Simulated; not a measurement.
Cell and atoms:

```
CELL_PARAMETERS angstrom
2.82209 0.00000 0.00000
0.00000 4.07677 0.00000
0.00000 0.00000 17.82209
ATOMIC_POSITIONS crystal
Al 0.50000 0.50000 0.42083
Ti 0.00000 0.00000 0.50000
Al 0.50000 0.50000 0.57917
```

Summarise the structure in words.

Answer. Chemical formula TiAl$_{2}$. Counting shared atoms by their share gives 1 Ti, 2 Al, or 3 atoms. Around each Al lie four Ti and three Al (2.85 Å to Ti, 2.82 Å to Al). Ti is coordinated by eight Al and two Ti (2.85 Å to Al, 2.82 Å to Ti). The contacts within bonding distance build TiAl2 layers parallel to (001).

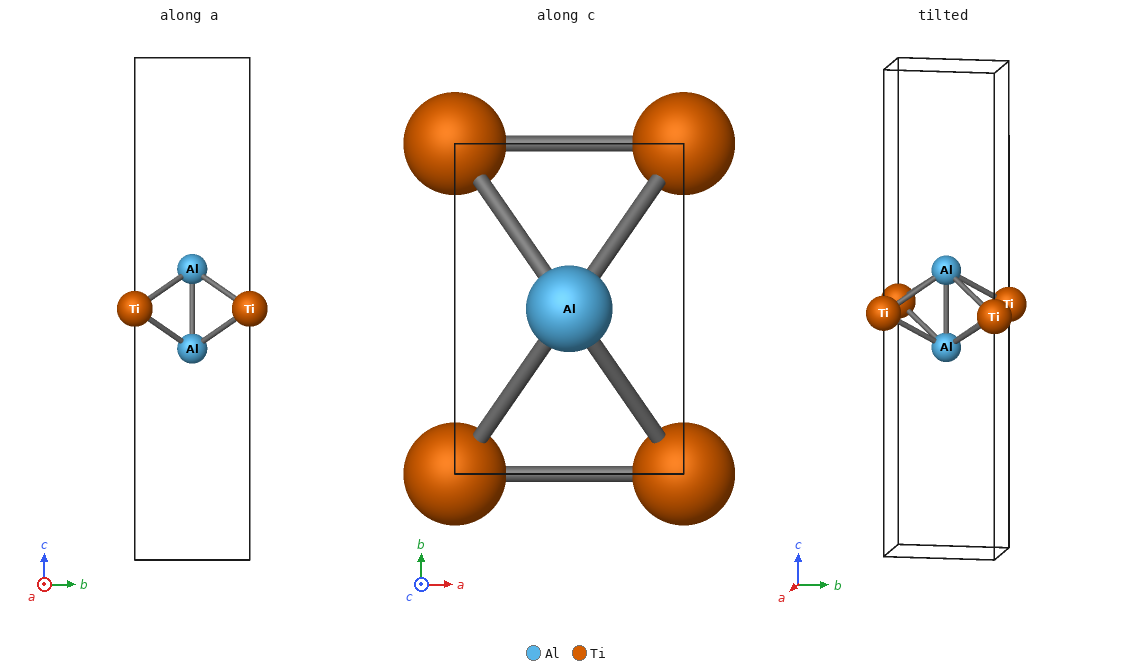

Figure: ball-and-stick view along the a axis, along the c axis and slightly off an axis. Thin lines show the simulation cell, with boundary atoms drawn in all their periodic places.

Source of the structure: a structure based on an entry of the Crystallography Open Database, from which, or from its relaxed cell, a slab was cut. Earlier steps of the study, as a rule a relaxation of our own, may have changed the cell and positions, so they can lie some per cent off the listed ones. A calculation with the program used it as input.

Timing: the PBE single point behind this (3 atoms in its input) took 9 s (wall time) on one thread of Arm Neoverse V1, with a peak memory of 0.4 GiB. The command was `dft run input.yaml --threads 1 --pin off --max-ram 2560MiB --backend cpu --events-out ev --progress --plain --runs-dir out`. The host was shared with other jobs. The program was a development build.
